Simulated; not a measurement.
HfOs. A set of calculations on one system.

Space group Pm-3m.

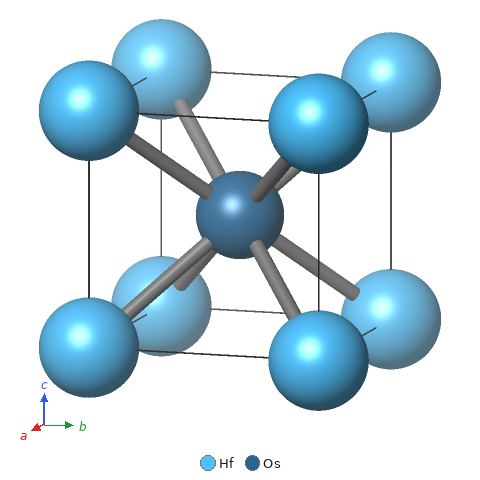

The conventional cell.

Input file:

```
crystal:
  lattice:
    - [3.239, 0.0, 0.0]
    - [0.0, 3.239, 0.0]
    - [0.0, 0.0, 3.239]
  atoms:
    - { symbol: Hf, position: [0.0, 0.0, 0.0] }
    - { symbol: Os, position: [0.5, 0.5, 0.5] }
basis:
  ecutwfc: 500
  fft_grid_basis: typed
kpoints:
  mp_grid: { grid: [10, 10, 10] }
hamiltonian:
  xc: r2scan
scf:
  occupations: { method: gaussian, width: 0.05 }
output:
  forces: true
  stress: true
  eigenvalues: true
  bader: true
  write_density: true
  volumetric_format: npy
  elf: true
```

Launched as:

```sh
dft run input.yaml --threads 2 --pin off --max-ram 5120MiB --backend cpu --events-out ev --progress --plain --runs-dir out
```

The picture shows the conventional cell (a = 3.24 Å, b = 3.24 Å, c = 3.24 Å, α = 90.00°, β = 90.00°, γ = 90.00°).

These are results of DFT r2SCAN, scalar-relativistic, plane waves, PAW, not measurements.

Core electrons are frozen (PAW), so the maps are meaningful between the atoms, not at the nuclei.

### 1. Bonding charge

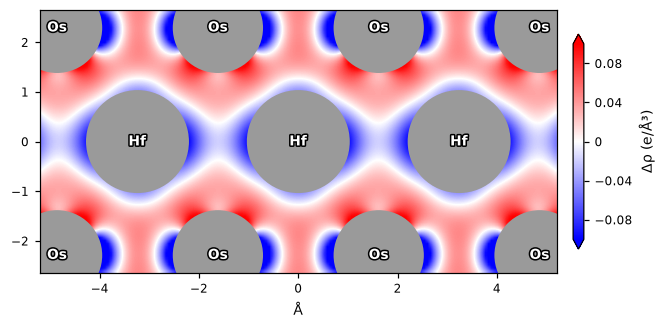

Bonding charge density, ρ(crystal) − Σ ρ(neutral atoms): a map on the (011) plane of the conventional cell, with grey discs over the atomic cores. Cores are masked to 1.0 Å (Hf) and 0.9 Å (Os).

> What does the deformation density say about the bonding?

Hf–Os (2.81 Å): Δρ is +0.03 e/Å³ at the midpoint.
Hf–Hf (3.24 Å): Δρ is −0.019 e/Å³ at the midpoint.
Os–Os (3.24 Å): Δρ is +0.04 e/Å³ at the midpoint.
Over the whole cell, outside the masked cores, the largest gain lies at the edge of the masked core of Os, and the largest loss lies there too, in other directions.
The rearranged charge, half the integral of |Δρ|, is about 0.33 e an atom.
Bader charges: Hf +1.71 and Os −1.71 e. Among metals such charges hang on how the charge between the atoms is shared out.

### 2. One group of states

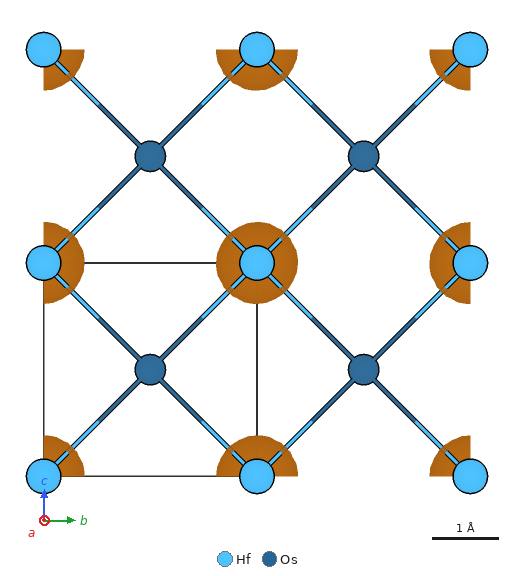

Density of the Kohn–Sham states from −12.12 to −11.99 eV about the Fermi level (a separate group of bands), scaled to one electron a cell: orange surface at 0.3 1/Å³, in the conventional cell, repeated, seen along the a axis.

> What is the character of these states?

Projected on a minimal set of atomic orbitals (Löwdin), they are Hf 4f (over 95 %).
- In space (atomic cells sized by Bader volumes) the density divides as Hf over 95 % and Os little.
- It nearly vanishes midway along the shortest Hf–Os contact.
- It nearly vanishes midway along the shortest Hf–Hf contact.
- The group holds 14 electrons when full, in the cell of the calculation (2 atoms).
- Little of the density lies between the atoms' surroundings.

### 3. Moving an atom

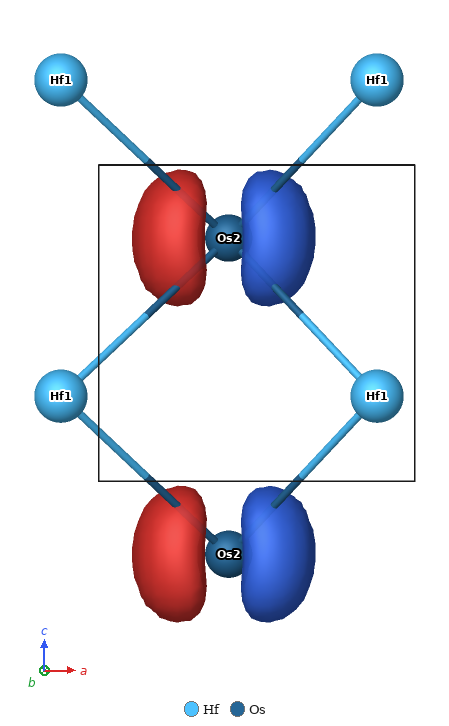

HfOs: one atom of the 2-atom cell (and its periodic copies) was moved a little. Density after less density before, blue at +0.4 and red at −0.4 e/Å³, seen along the b axis; cell a = 3.24 Å, b = 3.24 Å, c = 3.24 Å, α = 90.00°, β = 90.00°, γ = 90.00°. The lobes lie largely inside the PAW sphere, where the density is a smoothed one.

> Which atom moved, and which way?

Os2 moved towards the blue lobe, to the right in the picture. In the run the shift was 0.10 Å along [1 0 0] in the axes of the cell drawn.

> How much does the computed force on the atom change?

The force on it changes by 0.86 eV/Å along the move, against it: a stiffness of about 8.6 eV/Å² for this sublattice shift.

### 4. Change of volume

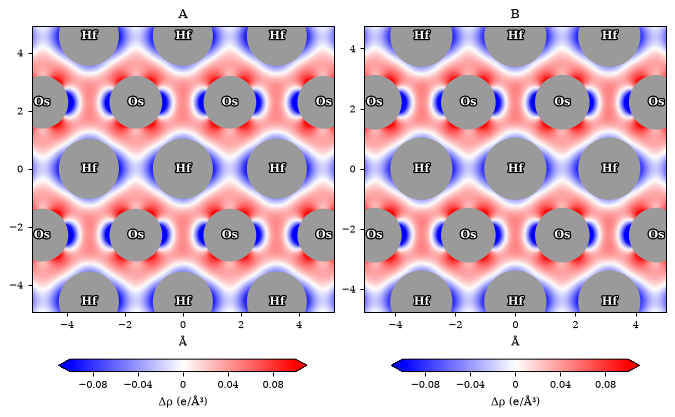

HfOs: deformation density on the (11̄0) plane of the conventional cell at two volumes, with the same fractional coordinates and one colour scale. Grey discs cover the cores. Panel B has 90 % of the volume of panel A.

> How do bonds, bonding charge and pressure respond to this change of volume?

From A to B, Hf–Os goes from 2.81 to 2.71 Å, and Δρ at its midpoint stays at +0.03 e/Å³.
From A to B, Os–Os goes from 3.24 to 3.13 Å, and Δρ at its midpoint from +0.04 to +0.05 e/Å³.
The pressure is 1 GPa in A and 32 GPa in B.
The rearranged charge is 0.33 e an atom in A and 0.30 e in B.

### 5. Putting it together

The two pressures give a mean stiffness −ΔP/Δln V of about 292 GPa over this range, with the atoms held at their fractional positions.

Run times: 7.2 s (base cell), 1.7 s (state densities), 13 s (moved atom) and 7.7 s (scaled cell), on 2 threads of Intel(R) Xeon(R) Platinum 8488C (Sapphire Rapids), with other jobs on the host.
